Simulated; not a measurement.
Take the following structure.

```
O W
1.0
     0.04029    4.80061    0.02010
     0.05814    0.02025    4.83000
     3.19732    0.02676    0.01580
O W
4 2
Direct
  0.82991 0.16734 0.00454
  0.28753 0.27157 0.48731
  0.66401 0.68146 0.50933
  0.21648 0.78063 0.98942
  0.00836 0.99758 0.45383
  0.49758 0.49164 0.99122
```

**What would you see if this were drawn?**

Its composition is WO$_{2}$. No point symmetry survives, so the space group is P1. It is a distorted form of a primitive tetragonal structure, space group P4_2/mnm (No. 136) within 0.45 Å: rutile. With Z = 2, the cell contains 2 W, 4 O. The polyhedra are WO6 octahedra; they share corners and edges. O is surrounded by three W at 1.86 to 2.26 Å. W is linked to six O in a distorted octahedral arrangement at 1.86 to 2.26 Å. Some metal-metal contacts may not be counted. The bonds build a three-dimensional framework.

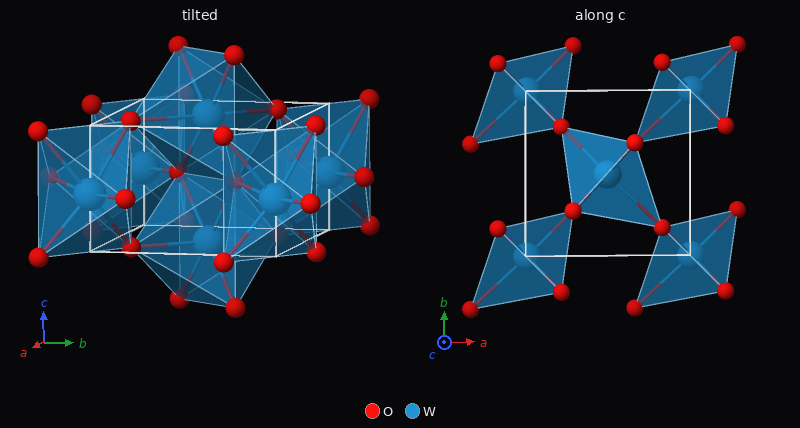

Polyhedral drawing of the structure, looking slightly off an axis and along the c axis. The edges of the unit cell are marked. A few atoms beyond the faces are included.

The model was built from a structure listed in the Materials Project. The cell was then strained or its atoms displaced on purpose. It was run through an electronic-structure code as a DFT input.

At this level of theory the cell isn't at rest (stretched, at -15 GPa and force components up to 2.3 eV/Å), so its distances can differ from those at equilibrium, the more so the softer the solid.

Cost: the PBEsol single point behind this (6 atoms in its input) took 31 s of wall time on one thread of Intel Xeon at 2.7 GHz, with a peak memory of 0.58 GiB. Launch command: `dft run input.yaml --threads 1 --pin off --max-ram 2560MiB --backend cpu --events-out ev --progress --plain --runs-dir out`. The host was shared with other jobs. The program was a development build.
